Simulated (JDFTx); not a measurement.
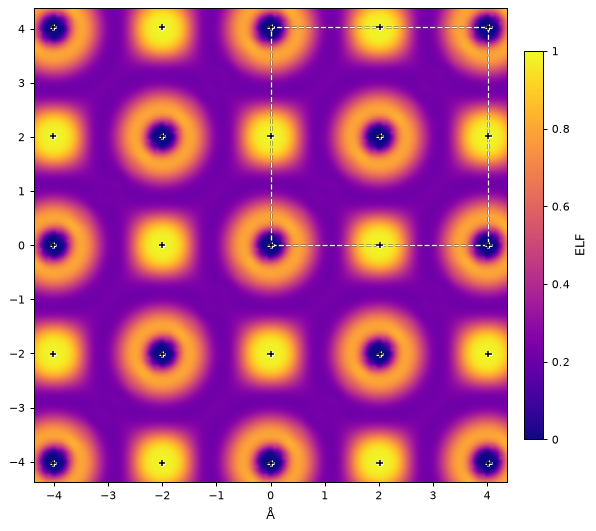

The electron localisation function on a plane through atoms (crosses mark nuclei in the plane).

All numbers below come from JDFTx, Kohn-Sham DFT of a periodic cell, PBE, PseudoDojo-SR-PBE-0.5-standard.

Candidates:
A. Si2Mo, a = 3.20 Å, b = 3.20 Å, c = 7.86 Å, α = 90.00°, β = 90.00°, γ = 90.00°. Space group I4/mmm; computed pressure about 2 GPa in this cell.
B. GaAs, a = 5.65 Å, b = 5.65 Å, c = 5.65 Å, α = 90.00°, β = 90.00°, γ = 90.00°. Space group F-43m; computed pressure about 3 GPa in this cell.
C. HRh, a = 4.02 Å, b = 4.02 Å, c = 4.02 Å, α = 90.00°, β = 90.00°, γ = 90.00°. Space group Fm-3m; a cell that goes back to a database of computed crystals (as listed there, or changed since), not necessarily the ambient phase; computed pressure about 3 GPa in this cell.

Question: Which candidate gave the map?

Answer: Candidate C: HRh on the (010) plane of the conventional cell, which holds Rh and H. Rh–H (2.01 Å): the ELF climbs to about 1 towards the hydrogen.

Wall times: PBE equation of state (2 atoms), 62 s; PBE single point (2 runs, 2 to 3 atoms), 2.6 to 16 min each. They ran on one thread of Arm Neoverse V1. Launch command of the longest: `jdftx -c 1 -i Si2Mo.in -o Si2Mo.out`. This isn't a like-for-like benchmark. The hosts were shared with other jobs, which can slow a run.
